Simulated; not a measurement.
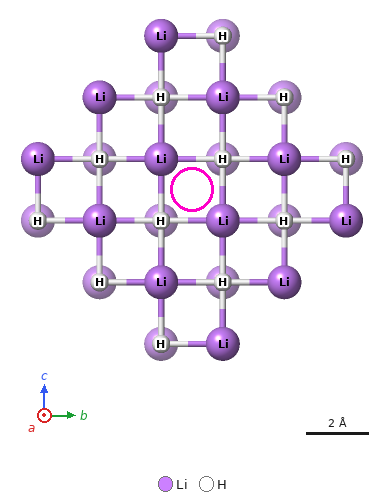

Perfect LiH. A ball-and-stick model of the atoms within 5.7 Å of one point, in a slice 4.2 Å thick across the line of sight, seen along the a axis.

Level of theory: DFT PBE, scalar-relativistic, plane waves, PAW. (plane-wave cutoff 420 eV; k-point mesh 2 × 2 × 2; occupations gaussian; smearing width 0.01 eV; mesh shifted by (0.5, 0.5, 0.5); collinear spin) The cell is small and the k-mesh coarse, so the numbers are rough. The axes drawn are those of the host's conventional cell.

An extra copper atom is put between the host's atoms (an interstitial) at the ringed place, in charge state 0. The supercell has 32 sites, and the atoms are relaxed at the host's cell.

### Predict the relaxed surroundings of the defect.

The Cu atom starts with 4 H at 1.74 Å, 4 Li at 1.74 Å around its place and ends with 4 H at 1.65 Å. Of the host's atoms, a lithium atom moves furthest from its site, by 0.52 Å. Relaxing the atoms from the host's sites lowers the energy by 4.53 eV. At a tolerance of 0.02 Å the relaxed supercell has space group I-43m.

The relaxed defect, seen from the same direction:

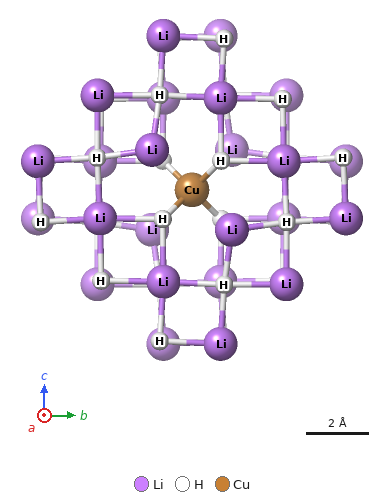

Wall time of the runs, where recorded: PBE single point (32 atoms), 1.2 s; PBE relaxation (33 atoms), 14 s. They ran on 4 threads of Intel Xeon Platinum 8488C (Sapphire Rapids). This isn't a like-for-like benchmark. The machines were shared, so the times are rough. The program was a development build.
